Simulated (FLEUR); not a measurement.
**Energy of TiSe2 along an even scaling of the cell**

System: TiSe2 (P-3m1, 3 atoms in the cell).
Method: Kohn-Sham DFT of a periodic cell, PBEsol, all-electron, no spin polarisation (FLEUR MaX-R8.1 (later development tree)).

The 7 runs differ only in the geometry, by an even scaling of the cell at fixed fractional positions. The structure derives from an entry of the Crystallography Open Database.

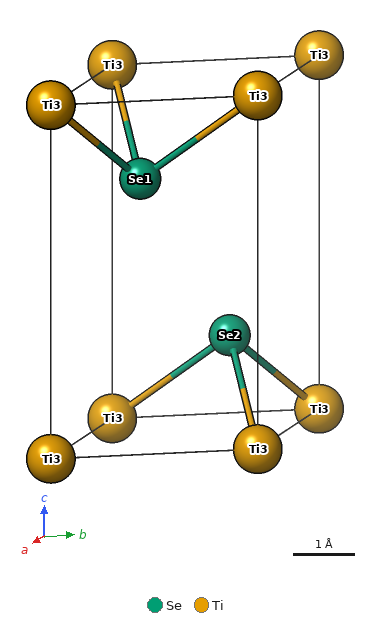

Figure 1. The structure of run 4 (ball-and-stick view of the cell of the calculation, seen slightly off an axis; atoms are numbered from 1 in the order of the input). An atom can appear more than once, as a periodic image.

**Input of run 4**
```
<?xml version="1.0" encoding="UTF-8" standalone="no"?>
<fleurInput fleurInputVersion="0.39">
   <comment>
      TiSe2                                                                                               
   </comment>
   <calculationSetup>
      <cutoffs Kmax="4.52" Gmax="14.0" GmaxXC="14.0" numbands="0"/>
      <scfLoop itmax="60" minDistance="0.00001" maxIterBroyd="15" imix="Anderson" alpha="0.05" precondParam="0.0" spinf="2.0" sdNocoIR="T"/>
      <coreElectrons ctail="T" frcor="F" kcrel="0" coretail_lmax="0"/>
      <xcFunctional name="PBEs" relativisticCorrections="F"/>
      <magnetism jspins="1"/>
      <soc l_soc="F" theta="0.0" phi="0.0" spav="F"/>
      <expertModes spex="0" secvar="F"/>
      <geometryOptimization l_f="F" forcealpha="1.0" forcemix="BFGS" epsdisp="0.00001" epsforce="0.00001"/>
      <ldaU l_linMix="F" mixParam="0.05" spinf="1.0"/>
   </calculationSetup>
   <cell>
      <bzIntegration valenceElectrons="44.0" mode="hist" fermiSmearingEnergy="0.00183747">
         <kPointListSelection listName="default-1"/>
         <!-- k-points included here -->
         <xi:include xmlns:xi="http://www.w3.org/2001/XInclude" href="kpts.xml"> </xi:include>
      </bzIntegration>
      <!-- symmetry operations included here -->
      <xi:include xmlns:xi="http://www.w3.org/2001/XInclude" href="sym.xml"> </xi:include>
      <bulkLattice scale="1.0">
         <bravaisMatrix>
            <row-1>    6.6820715765855994     0.0000000000000000     0.0000000000000000</row-1>
            <row-2>   -3.3410357882927997     5.7868437352635045     0.0000000000000000</row-2>
            <row-3>    0.0000000000000000     0.0000000000000000    11.3459156520983981</row-3>
         </bravaisMatrix>
      </bulkLattice>
   </cell>
   <atomSpecies>
      <species name="Selenium (Se)" element="Se" atomicNumber="34">
         <mtSphere radius="2.17" gridPoints="737" logIncrement="0.017"/>
         <atomicCutoffs lmax="9" lnonsphr="9"/>
         <electronConfig flipSpins="F">
            <coreConfig>(1s1/2) (2s1/2) (2p1/2) (2p3/2) (3s1/2) (3p1/2) (3p3/2)</coreConfig>
            <valenceConfig>(3d3/2) (3d5/2) (4s1/2) (4p1/2) (4p3/2)</valenceConfig>
            <stateOccupation state="(4p1/2)" spinUp="0.666667" spinDown="0.666667"/>
            <stateOccupation state="(4p3/2)" spinUp="1.333333" spinDown="1.333333"/>
         </electronConfig>
         <energyParameters s="4" p="4" d="4" f="4"/>
         <lo type="SCLO" l="2" n="3" eDeriv="0"/>
         <lo type="SCLO" l="0" n="4" eDeriv="2"/>
         <lo type="SCLO" l="1" n="4" eDeriv="2"/>
         <lo type="SCLO" l="3" n="4" eDeriv="2"/>
      </species>
      <species name="Titanium (Ti)" element="Ti" atomicNumber="22">
         <mtSphere radius="2.17" gridPoints="737" logIncrement="0.016"/>
         <atomicCutoffs lmax="9" lnonsphr="9"/>
         <electronConfig flipSpins="F">
            <coreConfig>(1s1/2) (2s1/2) (2p1/2) (2p3/2)</coreConfig>
            <valenceConfig>(3s1/2) (3p1/2) (3p3/2) (4s1/2) (3d3/2) (3d5/2)</valenceConfig>
            <stateOccupation state="(3d3/2)" spinUp="0.400000" spinDown="0.400000"/>
            <stateOccupation state="(3d5/2)" spinUp="0.600000" spinDown="0.600000"/>
         </electronConfig>
         <energyParameters s="4" p="4" d="3" f="4"/>
         <lo type="SCLO" l="0" n="3" eDeriv="0"/>
         <lo type="SCLO" l="1" n="3" eDeriv="0"/>
         <lo type="SCLO" l="1" n="3" eDeriv="1"/>
         <lo type="SCLO" l="2" n="3" eDeriv="2"/>
         <lo type="SCLO" l="3" n="4" eDeriv="2"/>
      </species>
   </atomSpecies>
   <atomGroups>
      <atomGroup species="Selenium (Se)">
         <relPos label="                   1">-1.000/3.000 1.000/3.000 -.2552000000</relPos>
         <relPos label="                   2">1.000/3.000 -1.000/3.000 .2552000000</relPos>
         <force calculate="T" relaxXYZ="TTT"/>
      </atomGroup>
      <atomGroup species="Titanium (Ti)">
         <relPos label="                   3">.0000000000 .0000000000 .0000000000</relPos>
         <force calculate="T" relaxXYZ="TTT"/>
      </atomGroup>
   </atomGroups>
   <output dos="F" band="F" slice="F">
      <checks vchk="F" cdinf="F"/>
      <bandDOS minEnergy="-.5*Htr" maxEnergy="0.5*Htr" sigma="0.015" storeEVData="T"/>
      <vacuumDOS vacdos="F" integ="F" star="F" nstars="0" locx1="0.0" locy1="0.0" locx2="0.0" locy2="0.0" nstm="0" tworkf="0.0"/>
      <unfoldingBand unfoldBand="F" supercellX="1" supercellY="1" supercellZ="1"/>
      <plotting iplot="0" polar="F">
         <plot TwoD="T" vec1="  1.0  0.0  0.0" vec2="  0.0  1.0  0.0" vec3="  0.0  0.0  1.0" zero="  0.0  0.0  0.0" file="plot"/>
      </plotting>
      <chargeDensitySlicing numkpt="0" minEigenval="0.0" maxEigenval="0.0" nnne="0" pallst="F"/>
      <specialOutput eonly="F"/>
      <moessbauerParams electricFieldGradient="T" isomerShift="T" coreHyperfine="T" valenceHyperfine="T"/>
      <magneticCircularDichroism mcd="F" energyLo="-10.0" energyUp="0.0"/>
   </output>
  <!-- We include the file relax.xml here to enable relaxations (see documentation) -->
  <xi:include xmlns:xi="http://www.w3.org/2001/XInclude" href="relax.xml"> <xi:fallback/> </xi:include>
</fleurInput>
```

Command:
```bash
inpgen -f crystal.txt -profile fastHighL; mpirun -n 4 fleur_MPI -pe_per_kpt 1
```

Run 6 has the same physical settings and fractional positions; its lattice vectors (Å) are:
```
   3.582532    0.000000    0.000000
  -1.791266    3.102563    0.000000
   0.000000    0.000000    6.083009
```

**Results, with one run withheld**

| run | volume per atom (Å³) | free energy per atom, from the lowest run given (meV) |
| --- | --- | --- |
| 1 | 20.371 | 6.49 |
| 2 | 20.804 | 0.61 |
| 3 | 21.237 | 0.00 |
| 4 | 21.671 | 4.07 |
| 5 | 22.104 | 12.43 |
| 6 | 22.538 | ? |
| 7 | 22.971 | 40.20 |

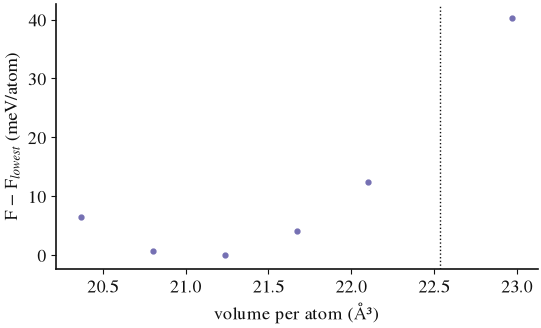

Figure 2. Free energy per atom of the runs given; the dotted line marks run 6.

Estimate the energy of run 6 from the others.

A cubic polynomial in V^(−2/3) (the Birch–Murnaghan form), fitted to the 6 runs given, misses them by at most 0.02 meV per atom. With x = V^(−2/3) − 0.12934 Å⁻², it reads F = 1.9169 − 2627.5 x + 7.5798e+05 x² + 4.8624e+05 x³ (meV per atom). At run 6 it gives 24.61 meV per atom, and the run itself gives 24.61. The fit has its minimum at 21.074 Å³ per atom, where V d²F/dV² gives 88.3 GPa. Cell shape and fractional positions are held, so this is the stiffness under even scaling; the relaxed bulk modulus wasn't computed and can be far lower in a crystal of layers, chains or molecules like this one.

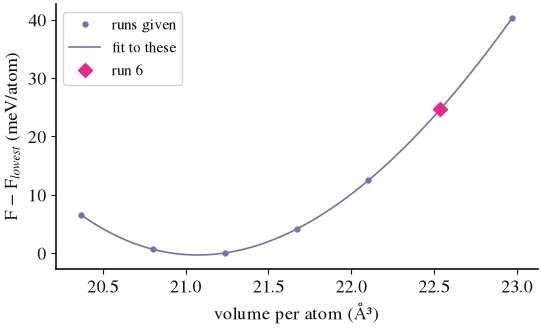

Figure 3. The fit and the withheld run.

**Output (run 6)**
```
Welcome to FLEUR        (www.flapw.de)
      MaX-Release 8.1          (www.max-centre.eu)

 ========== k-point set info ==========
 Selected k-point list: default-1
 k-point list type: mesh
 9 x 9 x 5
 Number of k points: 50

 ------------Calculation Setup---------------------------
 Number of MPI-tasks      :            4
 Number of PE/node        :            4
 Number of OMP-threads    :            1
 Using exactly            1  PE per kpt
 k-points in parallel     :            4
 Using exactly            1  PE per kpt
 pe's per k-point         :            1
 No of k-point loops      :           12
 Info/Warning             : your k-point parallelism is not fully load-balanced
 Using exactly            1  PE per kpt
 Using exactly            1  PE per kpt
 Eigenvalue solver        :       lapack
 Number of basis functions:          828
 Approximate size of matrices (H+S) per k-point:         0.010 GB
 --------------------------------------------------------

 Iteration:     1   Distance:       8.09193642 me/bohr^3

 Iteration:     2   Distance:       7.01640926 me/bohr^3

 Iteration:     3   Distance:       4.16227463 me/bohr^3

 Iteration:     4   Distance:       4.02613656 me/bohr^3

 Iteration:     5   Distance:       2.35518925 me/bohr^3

 Iteration:     6   Distance:       0.71489771 me/bohr^3

 Iteration:     7   Distance:       0.51043937 me/bohr^3

 Iteration:     8   Distance:       0.09635299 me/bohr^3

 Iteration:     9   Distance:       0.08275183 me/bohr^3

 Iteration:    10   Distance:       0.02009160 me/bohr^3

 Iteration:    11   Distance:       0.01834526 me/bohr^3

 Iteration:    12   Distance:       0.00476123 me/bohr^3

 Iteration:    13   Distance:       0.00046745 me/bohr^3

 Iteration:    14   Distance:       0.00031063 me/bohr^3

 Iteration:    15   Distance:       0.00008212 me/bohr^3

 Iteration:    16   Distance:       0.00005904 me/bohr^3

 Iteration:    17   Distance:       0.00003665 me/bohr^3

 Iteration:    18   Distance:       0.00001179 me/bohr^3

 Iteration:    19   Distance:       0.00000351 me/bohr^3

 ********************************************************************
 Run finished successfully
 Stop message:
   all done
 ********************************************************************
```

Wall times with 3 atoms in the input: PBEsol equation of state (6 runs), 42 to 52 s each; PBEsol single point, 46 s. They ran on 4 MPI ranks of Intel Xeon Platinum 8488C (Sapphire Rapids). Each time covers all that its run computed. The hosts were shared with other jobs.
